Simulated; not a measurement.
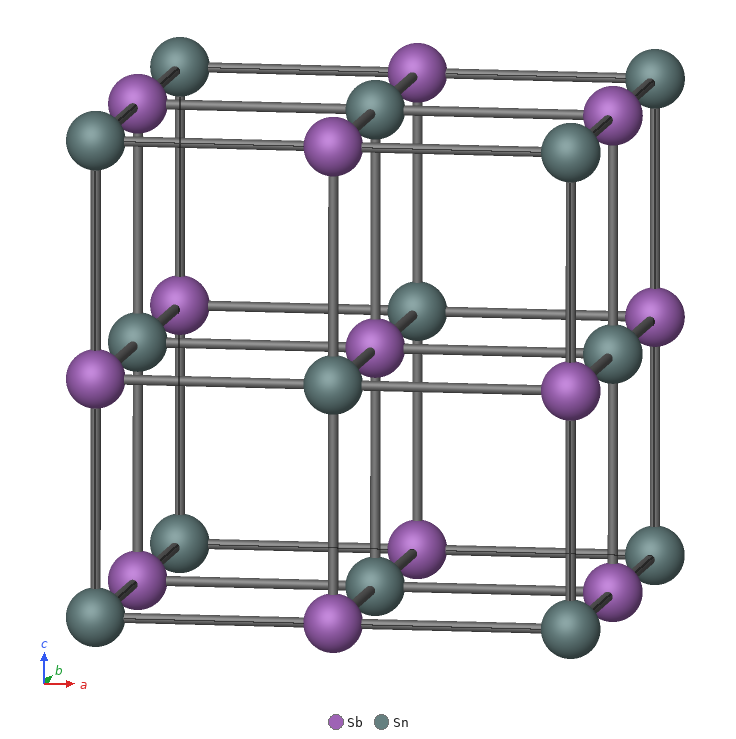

An orthographic ball-and-stick view of the structure, slightly off an axis. The edges of the drawn cell (a repeat of the simulation cell) are marked. Cell: a = 6.19 Å, b = 6.19 Å, c = 6.19 Å, α = 89.89°, β = 89.89°, γ = 89.89°.

The initial geometry was a structure as deposited in the Crystallography Open Database. Earlier steps of the study may have refined or changed the cell and positions. It was run through an electronic-structure code as a DFT input.

Question: Give a description of the structure.

Answer: The structure is one of SnSb. Strictly the space group is R-3m (No. 166, within 0.01 Å). It is a distorted form of a face-centred cubic structure, space group Fm-3m (No. 225) within 0.25 Å: rock salt (NaCl type). The cell comprises 4 formula units: 4 Sn, 4 Sb. The coordination shell of Sb holds six Sn in an octahedral arrangement at about 3.1 Å. About every Sn there are six Sb in an octahedral arrangement at about 3.1 Å. The bonds build a three-dimensional framework.

Results below were computed with DFT LDA, scalar-relativistic, plane waves, PAW; the settings were a 420 eV plane-wave basis, k-points about 0.15 Å⁻¹ apart, Gaussian smearing of 0.1 eV, no spin polarisation.

Question: How large a gap does the method give, if there is one?

Answer: No gap: in this calculation bands cross the Fermi level.

Question: How charged are the atoms, by the Bader scheme?

Answer: Sn +0.29 e; Sb -0.29 e.

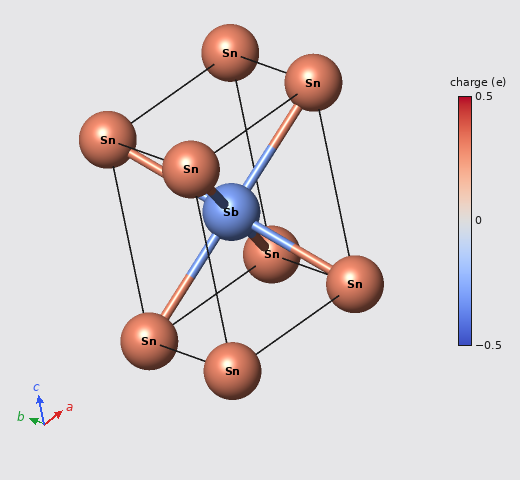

The atoms coloured by those charges. The run's cell of 2 atoms is drawn in a reduced setting, so axes and origin can differ from the first picture.

Question: Does this geometry sit at a stationary point of the energy?

Answer: No. All forces vanish to within 0.01 eV/Å. The pressure is -3.9 GPa, so the cell would contract.

Time and hardware: the LDA single point behind this (2 atoms in its input) needed 27 s on one thread (processor not recorded). Command: `dft run input.yaml --threads 1 --pin off --max-ram 2560MiB --backend cpu --events-out ev --progress --plain --runs-dir out`. The program was a development build.
